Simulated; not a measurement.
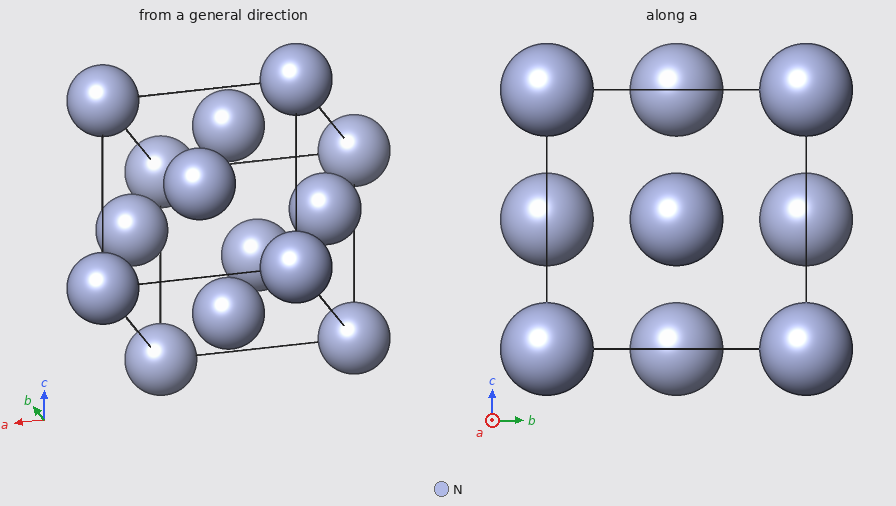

Spheres-only drawing of the structure, looking from a general direction and along the a axis. Thin lines show the conventional unit cell, with boundary atoms drawn in all their periodic places.

Q: How many atoms belong to the cell?

A: 4 (nitrogen), counting shared atoms by their share.

Q: Which Bravais lattice does it have?

A: Face-centred cubic.

Q: What is the Hermann-Mauguin symbol of the space group?

A: Fm-3m (No. 225), with N on 4a.

Q: Identify the structure type.

A: Face-centred cubic (Cu type).

Its origin is a structure listed in the Materials Project. Earlier steps of the study may have refined or changed the cell and positions. A calculation with the program used it as input.

At this level of theory the cell isn't at rest (stretched, at -8 GPa), so its distances can differ from those at equilibrium, the more so the softer the solid.

The PBEsol single point behind this took 0.55 s on one thread (processor not recorded). Launch command: `dft run input.yaml --threads 1 --pin off --max-ram 1228MiB --backend cpu --events-out ev --progress --plain --runs-dir out`. The program was a development build.
